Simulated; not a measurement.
## Two runs on BaCu2S2

System: BaCu2S2 (I4/mmm, 5 atoms in the cell).
Method of the first run: Kohn-Sham DFT of a periodic cell, PBE, built-in PAW, no spin polarisation.

The structure derives from a Materials Project entry. Text and figures count atoms from 1; the logs count them from 0 in places.

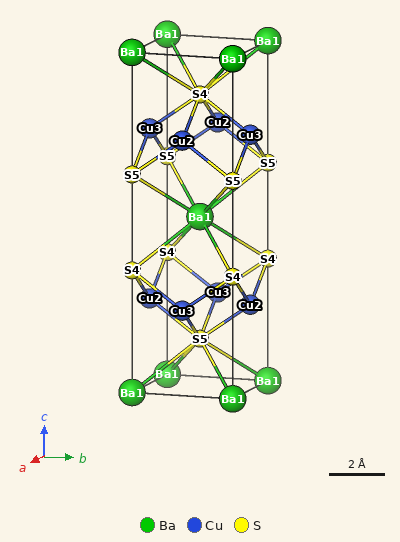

Fig. 1: The structure (ball-and-stick view of the cell 2 times as large as that of the calculation, set on its symmetry axes, seen slightly off an axis; atoms are numbered from 1 in the order of the input).

### Input file, the first run
```yaml
crystal:
  lattice:
    - [-1.9509648223, 1.9509648223, 6.3250510301]
    - [1.9509648223, -1.9509648223, 6.3250510301]
    - [1.9509648223, 1.9509648223, -6.3250510301]
  atoms:
    - { symbol: Ba, position: [0.0, 0.0, 0.0] }
    - { symbol: Cu, position: [0.25, 0.75, 0.5] }
    - { symbol: Cu, position: [0.75, 0.25, 0.5] }
    - { symbol: S, position: [0.35898888, 0.35898888, 0.0] }
    - { symbol: S, position: [0.64101112, 0.64101112, 0.0] }
hamiltonian:
  xc: pbe
  pseudopotentials: { kind: paw }
kpoints:
  mp_grid: { grid: [10, 10, 10] }
scf:
  occupations: { method: fermi_dirac, width: 0.05 }
output:
  forces: true
  stress: true
  eigenvalues: true
```

Command:
```bash
dft run input.yaml --threads 2 --pin off --max-ram 5120MiB --backend cpu --events-out ev --progress --plain --runs-dir out
```

Hardware: 2 threads of Arm Neoverse V1, 24 GiB of memory available, shared host.

### Output, shortened to warnings, some set-up lines, iterations and results (the first run)
```
Basis set: ecut = 420 eV, 1913 PW (Γ), FFT grids on a1+a3, a2+a3, a3, exchange–correlation on 54×54×96 points (8 copies of the dense FFT grid, shifted against one another)
Symmetry: 16 space group operations
k-points: 102 of 1000
Initial density: superposition of atomic densities (neutral atoms: chi_scale 0, normalization atom), corrected by the library's trained network
[...]
SCF iter   1: F=—  HF=-21008.690083 eV  |F-HF|=—  |Δ(HF+E_count)|=         —  Δρ=1.92e-3  dr2=5.38e-3  ethr=1.77e-3  ⟨swp⟩=8.6  Hψ=18257  notcnv=0
SCF iter   2: F=—  HF=-21008.689206 eV  |F-HF|=—  |Δ(HF+E_count)|=   8.77e-4  Δρ=8.11e-4  dr2=9.30e-4  ethr=8.97e-6  ⟨swp⟩=2.7  Hψ=7647  notcnv=0  defer=9
SCF iter   3: F=—  HF=-21008.689409 eV  |F-HF|=—  |Δ(HF+E_count)|=   2.04e-4  Δρ=1.32e-3  dr2=1.13e-3  ethr=1.55e-6  ⟨swp⟩=2.0  Hψ=6544  notcnv=0  defer=9
SCF iter   4: F=—  HF=-21008.689246 eV  |F-HF|=—  |Δ(HF+E_count)|=   1.63e-4  Δρ=3.83e-4  dr2=1.52e-4  ethr=1.55e-6  ⟨swp⟩=2.1  Hψ=5289  notcnv=0  defer=9
SCF iter   5: F=—  HF=-21008.689232 eV  |F-HF|=—  |Δ(HF+E_count)|=   1.40e-5  Δρ=1.70e-4  dr2=2.62e-5  ethr=2.54e-7  ⟨swp⟩=2.4  Hψ=6253  notcnv=0  defer=9
SCF iter   6: F=—  HF=-21008.689175 eV  |F-HF|=—  |Δ(HF+E_count)|=   5.71e-5  Δρ=2.82e-5  dr2=1.04e-6  ethr=4.36e-8  ⟨swp⟩=2.0  Hψ=5969  notcnv=0  defer=9
SCF iter   7: F=—  HF=-21008.689175 eV  |F-HF|=—  |Δ(HF+E_count)|=   2.53e-7  Δρ=1.54e-5  dr2=1.72e-7  ethr=1.74e-9  ⟨swp⟩=2.0  Hψ=6026  notcnv=0  defer=9
SCF iter   8: F=-21008.689175 eV  HF=-21008.689175 eV  |F-HF|=6.52e-9  |Δ(HF+E_count)|=   5.53e-8  Δρ=2.37e-6  dr2=1.08e-8  ethr=1.67e-10  ⟨swp⟩=9.6  Hψ=17257  notcnv=0
SCF 1 converged in 8 iterations: F = -21008.689175 eV  dr2 = 1.08e-8
SCF converged after 8 iterations
Free energy (F): -21008.689175 eV
Harris-Foulkes:  -21008.689175 eV  (|F-HF|=6.52e-9)
Internal energy: -21008.689090 eV  (E = F + TS)
E sigma→0 (E₀):  -21008.689133 eV
Entropy (-TS):   -0.000086 eV (-0.017 meV/atom)
Fermi energy:    11.362865 eV
--- Per-component energies (eV) ---
  E_band       = -890.486201
  E_kinetic    = 986.085189
  E_local      = -13323.384039  (includes V_loc(G=0)·N_el)
  E_nonlocal   = 910.516542
  E_hartree    = 6027.670489
  E_xc         = -542.043671
  E_vxc        = -542.673398  (∫ρ·V_xc dr)
  E_paw        = -9766.921620  (= ΣΔE_a)
  E_vpaw       = -976.381560  (= ΣTr[D̂ρ^β])
  E_aug_tail   = 0.000639  (compensation charges beyond the density's cutoff)
  E_ewald      = -5300.612619
  E_smearing   = -0.000086  (= −TS)
  E_closure    = -0.000000  (closes the sum)
  Σ components = -21008.689175   (vs F -21008.689175, Δ=0.00e0)
--- Forces (eV/Å), atoms counted from 1 ---
  atom   1  Ba     0.00000000    -0.00000000     0.00000000
  atom   2  Cu    -0.00000000     0.00000000     0.00000000
  atom   3  Cu    -0.00000000     0.00000000     0.00000000
  atom   4  S      0.00000000     0.00000000     0.25503499
  atom   5  S      0.00000000     0.00000000    -0.25503499
  max |Σ_I F_I| component: 5.72e-17 eV/Å
--- Stress (GPa, compression-positive) ---
        0.845793       0.000000       0.000000
        0.000000       0.845793      -0.000000
       -0.000000       0.000000       0.419862
  P = ⅓ Tr σ = 0.7038 GPa (7.038 kbar)
```

For the second run the input was changed thus:
```diff
-    - { symbol: Ba, position: [0.0, 0.0, 0.0] }
-    - { symbol: Cu, position: [0.25, 0.75, 0.5] }
-    - { symbol: Cu, position: [0.75, 0.25, 0.5] }
-    - { symbol: S, position: [0.35898888, 0.35898888, 0.0] }
-    - { symbol: S, position: [0.64101112, 0.64101112, 0.0] }
+    - { symbol: Ba, position: [0.002805, 0.004846, 0.002323] }
+    - { symbol: Cu, position: [0.257036, 0.741286, 0.499411] }
+    - { symbol: Cu, position: [0.741133, 0.248947, 0.48436] }
+    - { symbol: S, position: [0.353346, 0.363887, 0.000582] }
+    - { symbol: S, position: [0.645341, 0.644934, 0.004804] }
```

Predict how the results change.

With the same functional and potentials, the second run lies 3.6 meV per atom higher. The gap on the mesh goes from 0.52 to 0.49 eV. The pressure goes from 0.70 to 1.04 GPa. The largest force goes from 0.255 to 0.462 eV/Å. The SCF takes 9 iterations against 8. The irreducible k-points go from 102 to 504. On the same kind of shared host the second run took about 10 times as long.

### Output, shortened to warnings, some set-up lines, iterations and results (the second run)
```
Basis set: ecut = 420 eV, 1913 PW (Γ), FFT grids on a1+a3, a2+a3, a3, exchange–correlation on 54×54×96 points (8 copies of the dense FFT grid, shifted against one another)
Symmetry: 1 space group operations
k-points: 504 of 1000 (time reversal used)
Initial density: superposition of atomic densities (neutral atoms: chi_scale 0, normalization atom), corrected by the library's trained network
[...]
SCF iter   1: F=—  HF=-21008.672386 eV  |F-HF|=—  |Δ(HF+E_count)|=         —  Δρ=2.16e-3  dr2=4.96e-3  ethr=1.77e-3  ⟨swp⟩=8.7  Hψ=91877  notcnv=0
SCF iter   2: F=—  HF=-21008.671658 eV  |F-HF|=—  |Δ(HF+E_count)|=   7.28e-4  Δρ=1.16e-3  dr2=1.80e-3  ethr=8.27e-6  ⟨swp⟩=2.5  Hψ=37784  notcnv=0  defer=43
SCF iter   3: F=—  HF=-21008.671662 eV  |F-HF|=—  |Δ(HF+E_count)|=   3.81e-6  Δρ=1.41e-3  dr2=1.34e-3  ethr=3.00e-6  ⟨swp⟩=2.0  Hψ=31188  notcnv=0  defer=43
SCF iter   4: F=—  HF=-21008.671487 eV  |F-HF|=—  |Δ(HF+E_count)|=   1.75e-4  Δρ=2.57e-4  dr2=8.92e-5  ethr=2.23e-6  ⟨swp⟩=2.0  Hψ=24767  notcnv=0  defer=43
SCF iter   5: F=—  HF=-21008.671408 eV  |F-HF|=—  |Δ(HF+E_count)|=   7.96e-5  Δρ=1.34e-4  dr2=1.34e-5  ethr=1.49e-7  ⟨swp⟩=2.1  Hψ=31655  notcnv=0  defer=43
SCF iter   6: F=—  HF=-21008.671412 eV  |F-HF|=—  |Δ(HF+E_count)|=   4.64e-6  Δρ=2.40e-5  dr2=5.74e-7  ethr=2.24e-8  ⟨swp⟩=2.0  Hψ=28495  notcnv=0  defer=44
SCF iter   7: F=—  HF=-21008.671413 eV  |F-HF|=—  |Δ(HF+E_count)|=   6.62e-7  Δρ=5.46e-5  dr2=1.86e-6  ethr=1.67e-10  ⟨swp⟩=10.8  Hψ=104323  notcnv=0
SCF iter   8: F=—  HF=-21008.671413 eV  |F-HF|=—  |Δ(HF+E_count)|=   2.93e-7  Δρ=2.08e-5  dr2=3.17e-7  ethr=9.57e-10  ⟨swp⟩=2.0  Hψ=32626  notcnv=0
SCF iter   9: F=-21008.671413 eV  HF=-21008.671413 eV  |F-HF|=9.04e-9  |Δ(HF+E_count)|=   3.54e-8  Δρ=2.61e-6  dr2=1.09e-8  ethr=1.67e-10  ⟨swp⟩=5.9  Hψ=72847  notcnv=0
SCF 1 converged in 9 iterations: F = -21008.671413 eV  dr2 = 1.09e-8
SCF converged after 9 iterations
Free energy (F): -21008.671413 eV
Harris-Foulkes:  -21008.671413 eV  (|F-HF|=9.04e-9)
Internal energy: -21008.671313 eV  (E = F + TS)
E sigma→0 (E₀):  -21008.671363 eV
Entropy (-TS):   -0.000100 eV (-0.020 meV/atom)
Fermi energy:    11.382167 eV
--- Per-component energies (eV) ---
  E_band       = -891.074658
  E_kinetic    = 986.325656
  E_local      = -13357.501753  (includes V_loc(G=0)·N_el)
  E_nonlocal   = 910.119154
  E_hartree    = 6044.254397
  E_xc         = -542.215407
  E_vxc        = -542.906864  (∫ρ·V_xc dr)
  E_paw        = -9766.524425  (= ΣΔE_a)
  E_vpaw       = -975.627976  (= ΣTr[D̂ρ^β])
  E_aug_tail   = 0.000610  (compensation charges beyond the density's cutoff)
  E_ewald      = -5283.129545
  E_smearing   = -0.000100  (= −TS)
  E_closure    = -0.000000  (closes the sum)
  Σ components = -21008.671413   (vs F -21008.671413, Δ=0.00e0)
--- Forces (eV/Å), atoms counted from 1 ---
  atom   1  Ba    -0.00617176    -0.00768493    -0.05711468
  atom   2  Cu     0.10715743    -0.09483209     0.03538654
  atom   3  Cu    -0.00458490     0.11603644    -0.04406747
  atom   4  S     -0.11009385    -0.05579294     0.44486943
  atom   5  S      0.01369315     0.04227160    -0.37907564
  max |Σ_I F_I| component: 1.91e-6 eV/Å
--- Stress (GPa, compression-positive) ---
        1.173118      -0.017775      -0.202719
       -0.017775       1.285487      -0.250997
       -0.202719      -0.250997       0.650066
  P = ⅓ Tr σ = 1.0362 GPa (10.362 kbar)
```

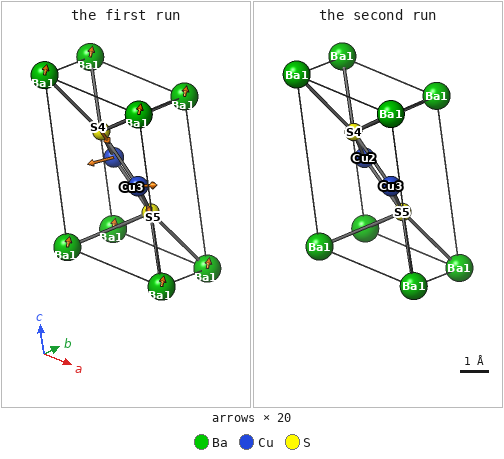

Fig. 2: The two input geometries at one scale (ball-and-stick view of the reduced cell, seen slightly off an axis). The orange arrows on the first give the shifts of the atoms relative to the cell, with their mean removed, magnified 20 times. The largest move is that of Cu2, 0.051 Å. Largest moves by element: Cu 0.051 Å, S 0.036 Å, Ba 0.022 Å. (The mean shift of all atoms is removed.) The cell stays as it was. Among the contacts that change: Cu3–S4 2.389 → 2.342 Å, Cu2–S4 2.389 → 2.345 Å, Ba1–S4 3.285 → 3.328 Å, Cu2–S5 2.389 → 2.357 Å.

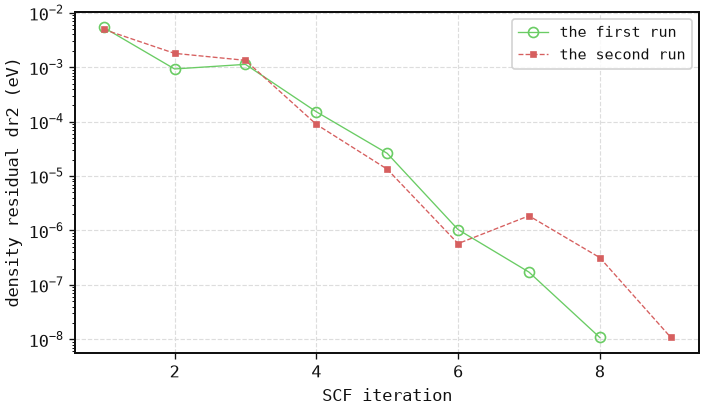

Fig. 3: Convergence of the two runs: density residual dr2 against the SCF iteration. The first run takes 8 iterations in all, and the second run takes 9.

### The two runs side by side

```csv
quantity,the first run,the second run
outcome,converged,converged
free energy per atom (eV),−4201.7378,−4201.7343
gap on the mesh (eV),0.52,0.49
pressure (GPa),0.70,1.04
largest force (eV/Å),0.255,0.462
SCF iterations,8,9
irreducible k-points,102,504
plane waves at Γ,1913,1913
wall time (shared host),12 s,2.1 min
```
